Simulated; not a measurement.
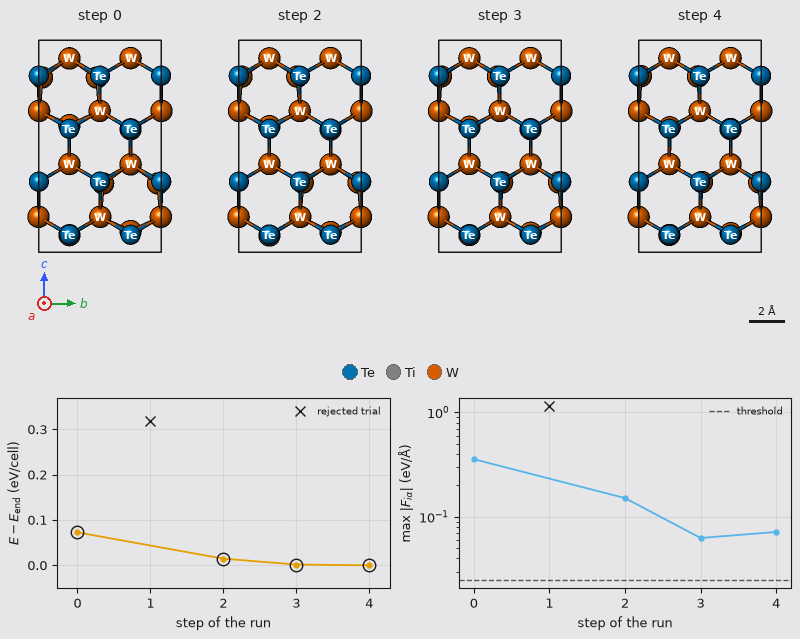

Frames of a relaxation of a defect cell of composition TiTe16W7 (cell charge −1), marked on the history of the run. The picture is a ball-and-stick view of the conventional cell (2 times the calculation's cell), seen along the a axis. Lengths and directions refer to the drawn axes.

Case: Ti on a W site (c), charge -1, atoms relaxed at the host's cell.

These are results of DFT PBE+D3(BJ), scalar-relativistic, plane waves, PAW, not measurements. Settings: plane-wave cutoff 420 eV; k-point mesh 3 × 3 × 2; occupations gaussian; smearing width 0.01 eV; mesh shifted by (0, 0, 0.5); collinear spin; atoms relaxed in a fixed cell; force threshold 0.025 eV/Å; at most 45 steps.

Describe the path.

Answer. The run was cut off at its time limit before it had confirmed the relaxation, so the last structure need not be the relaxed one. After 3 accepted moves (4 points after the start) the energy has fallen by 72.8 meV per cell of the calculation. The largest force component goes from 0.36 to 0.072 eV/Å. The line search rejected the trial step at point 1 of the run, counted from 0. A W atom moves most: 0.12 Å along [0 1 −3]. By element the largest moves are W 0.12 Å, Te 0.08 Å, Ti 0.02 Å. The lattice vectors keep their values. Among the contacts that change: W–W 3.149 → 3.362 Å, W–W 3.149 → 3.333 Å, W–W 3.147 → 3.276 Å, Te–Ti 2.798 → 2.733 Å. Among the angles between lasting bonds that change: Te–W–Te 145.8° → 140.0°, W–Te–W 71.0° → 76.5°, Te–W–Te 73.5° → 78.2°. Cost: 15 min on 4 threads of AMD EPYC 7R43 64-Core Processor (Zen 3), with other jobs on the host, peak memory 3.7 GiB. From step 0 to 2: W atoms move most (0.06 Å), energy −58.0 meV per cell of the calculation. From step 2 to 3: a W atom moves most (0.04 Å), energy −13.0 meV per cell of the calculation. From step 3 to 4: a W atom moves most (0.03 Å), energy −1.8 meV per cell of the calculation.

Limits of the set-up: the periodic images lie only 7.0 Å apart, so the values are limited by the cell's size; the cell is charged, on a uniform background, and energies carry no finite-size correction.
